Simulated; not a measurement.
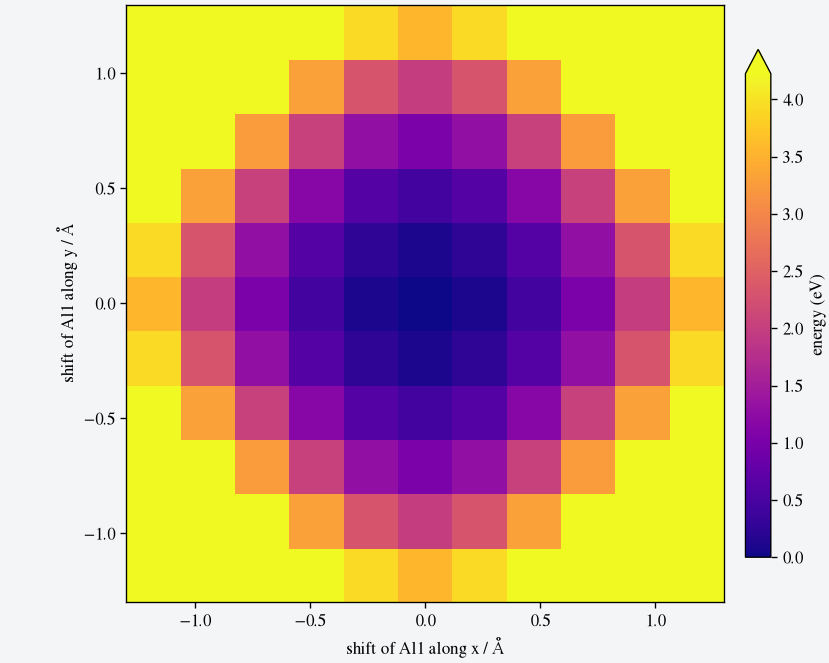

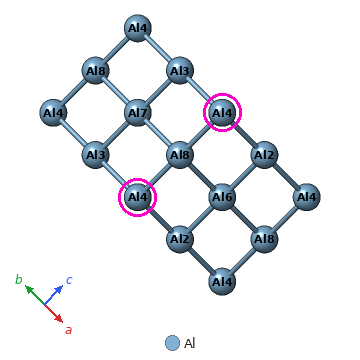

Energy landscape of Al (Im-3m, No. 229; 8 atoms in the cell). One atom moved over a plane, all else fixed (x, y and z along the cube axes). Coordinates scanned: (1) shift of Al1 along x; (2) shift of Al1 along y. Nothing is relaxed (all other atoms fixed). The scan uses an 11 × 11 grid; 21 points were computed and 100 follow by symmetry. Energies are in eV per cell, from the lowest grid point. These are results of DFT PBE, scalar-relativistic, plane waves, PAW, not measurements. Settings: cutoff 420 eV, k-mesh 10×10×10, gaussian smearing 0.15 eV, no spin polarisation.

The picture shows one coloured cell a grid point, one colour for all values above the top of the scale. The second picture is the structure at the lowest point

Q: Where are the wells?

A: The lowest grid point is at shift of Al1 along x = 0.000 Å, shift of Al1 along y = 0.000 Å. It is the only kind of minimum in the scanned range. The highest grid point, shift of Al1 along x = −1.180 Å, shift of Al1 along y = −1.180 Å, lies 11.7 eV above the lowest. Near the minimum the well is nearly round, with a curvature of about 3.9 eV/Å².

The values on the grid:

```csv
"shift of Al1 along y ↓, shift of Al1 along x →",−1.180,−0.944,−0.708,−0.472,−0.236,0.000,0.236,0.472,0.708,0.944,1.180
1.180,11.7,9.2,6.9,5.1,3.9,3.5,3.9,5.1,6.9,9.2,11.7
0.944,9.2,6.9,4.9,3.3,2.3,2.0,2.3,3.3,4.9,6.9,9.2
0.708,6.9,4.9,3.3,2.0,1.3,1.0,1.3,2.0,3.3,4.9,6.9
0.472,5.1,3.3,2.0,1.2,0.6,0.4,0.6,1.2,2.0,3.3,5.1
0.236,3.9,2.3,1.3,0.6,0.2,0.1,0.2,0.6,1.3,2.3,3.9
0.000,3.5,2.0,1.0,0.4,0.1,0.0,0.1,0.4,1.0,2.0,3.5
−0.236,3.9,2.3,1.3,0.6,0.2,0.1,0.2,0.6,1.3,2.3,3.9
−0.472,5.1,3.3,2.0,1.2,0.6,0.4,0.6,1.2,2.0,3.3,5.1
−0.708,6.9,4.9,3.3,2.0,1.3,1.0,1.3,2.0,3.3,4.9,6.9
−0.944,9.2,6.9,4.9,3.3,2.3,2.0,2.3,3.3,4.9,6.9,9.2
−1.180,11.7,9.2,6.9,5.1,3.9,3.5,3.9,5.1,6.9,9.2,11.7
```

The input of one point:

```yaml
crystal:
  lattice:
    - [3.2349246271, -3.2349246271, -3.2349246271]
    - [-3.2349246271, 3.2349246271, -3.2349246271]
    - [3.2349246271, 3.2349246271, 3.2349246271]
  atoms:
    - { symbol: Al, position: [0.5, 0.5, 0.0] }
    - { symbol: Al, position: [0.5, 0.0, 0.0] }
    - { symbol: Al, position: [0.0, 0.5, 0.0] }
    - { symbol: Al, position: [0.0, 0.0, 0.0] }
    - { symbol: Al, position: [0.5, 0.5, 0.5] }
    - { symbol: Al, position: [0.5, 0.0, 0.5] }
    - { symbol: Al, position: [0.0, 0.5, 0.5] }
    - { symbol: Al, position: [0.0, 0.0, 0.5] }
basis:
  ecutwfc: 420
kpoints:
  mp_grid: { grid: [10, 10, 10] }
hamiltonian:
  xc: pbe
  pseudopotentials: { kind: paw, paw: { folder: soft_1 } }
scf:
  occupations: { method: gaussian, width: 0.15 }
output:
  forces: true
  stress: true
  eigenvalues: true
```

Each point was launched as `dft run input.yaml --threads 4 --pin off --max-ram 8192MiB --backend cpu --events-out ev --progress --plain --runs-dir out`. Time for the 21 points that were run: 4.3 min on 4 threads of AMD EPYC 7R43 64-Core Processor (Zen 3), on a shared host.
